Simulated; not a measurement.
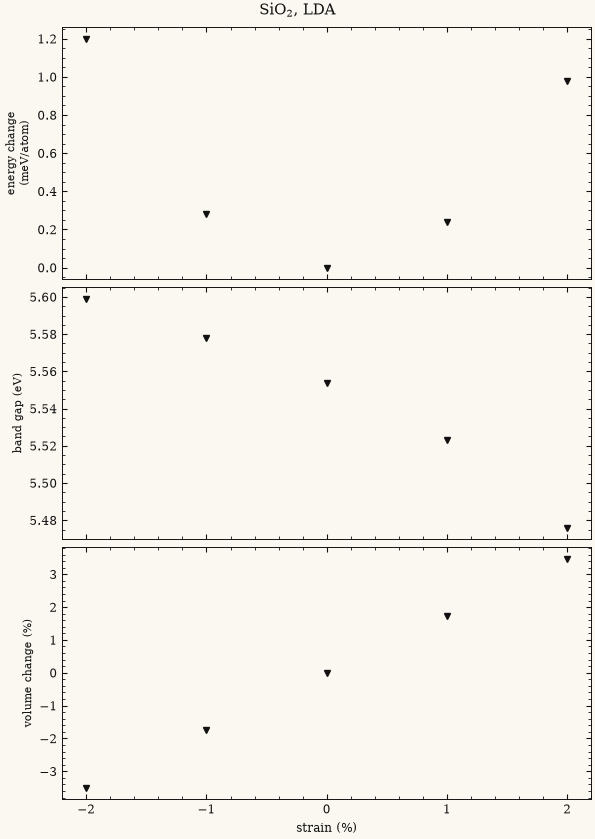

Plotted: energy change, band gap and volume change against strain for SiO₂, space group C222_1 (No. 20).

Cell as given: a = 4.897 Å, b = 8.132 Å, c = 5.037 Å, α = 90.00°, β = 119.07°, γ = 90.00°; 12 atoms.

Calculation: energy, stress and cell of a relaxed crystal along a series of strains, atoms and what the cell freedom names relaxed within the symmetry; plane waves with PAW datasets, Γ-centred k mesh; energies extrapolated to zero smearing. Level: LDA, no spin polarisation.

- wave cutoff: 420 eV
- k mesh: 6×4×6
- occupations: Gaussian
- smearing width: 0.02 eV
- strain kind: biaxial in the ab plane
- cell freedom: length and tilt of c free

**Where is the energy change lowest, and are there other minima?**

The lowest computed point is at strain 0 % (0.00 meV/atom), and no other minimum shows.

**How does the band gap respond?**

It stays open and runs from 5.599 eV at strain −2 % to 5.476 eV at 2 %.

The computed values:

```tsv
strain (%)	energy change (meV/atom)	band gap (eV)	volume change (%)
-2	1.20	5.599	-3.50
-1	0.28	5.578	-1.75
0	0.00	5.554	0.00
1	0.24	5.523	1.73
2	0.98	5.476	3.47
```

Wall time of the runs with 12 atoms in the input: LDA single point, 21 s on 2 threads of Arm Neoverse V1; LDA cell relaxation (4 runs), 69 to 86 s each on 2 threads of Intel Xeon 6975P-C (Granite Rapids). Each time covers all that its run computed. The hosts were shared, so the times are rough. The program was a development build.
